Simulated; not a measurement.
System: Sr₂CdPt₂, space group Immm (No. 71).

The given structure:
```xyz
5
Lattice="-2.2798 2.9676 4.5937 2.2798 -2.9676 4.5937 2.2798 2.9676 -4.5937" Properties=species:S:1:pos:R:3 pbc="T T T"
Sr    0.0000    2.9676    1.8370
Sr    2.2798    0.0000    2.7567
Cd    0.0000    0.0000    0.0000
Pt    0.0000    1.3671    4.5937
Pt    2.2798    1.6005    0.0000
```

Method: volume and cell lengths of one structure relaxed by several density functionals; plane waves with PAW datasets, Γ-centred k mesh. All runs: no spin polarisation.

| setting | value |
| --- | --- |
| occupations | Gaussian |
| smearing width | 0.1 eV |

The space group named is that of the starting cell.

What does the calculation give for the volume by functional? The cases: PBE; PBEsol; PBE+D3(BJ).

PBEsol gives 24.13 Å³/atom, PBE+D3(BJ) 24.36 Å³/atom and PBE 25.49 Å³/atom.

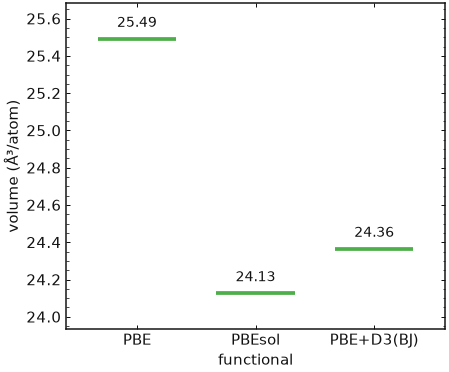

Wall-clock times with 5 atoms in the input, where recorded: PBE cell relaxation, 5.4 min; PBEsol cell relaxation, 5.7 min; PBE+D3(BJ) cell relaxation, 6.4 min. They ran on one thread (processor not recorded). Each time covers all that its run computed. The program was a development build.
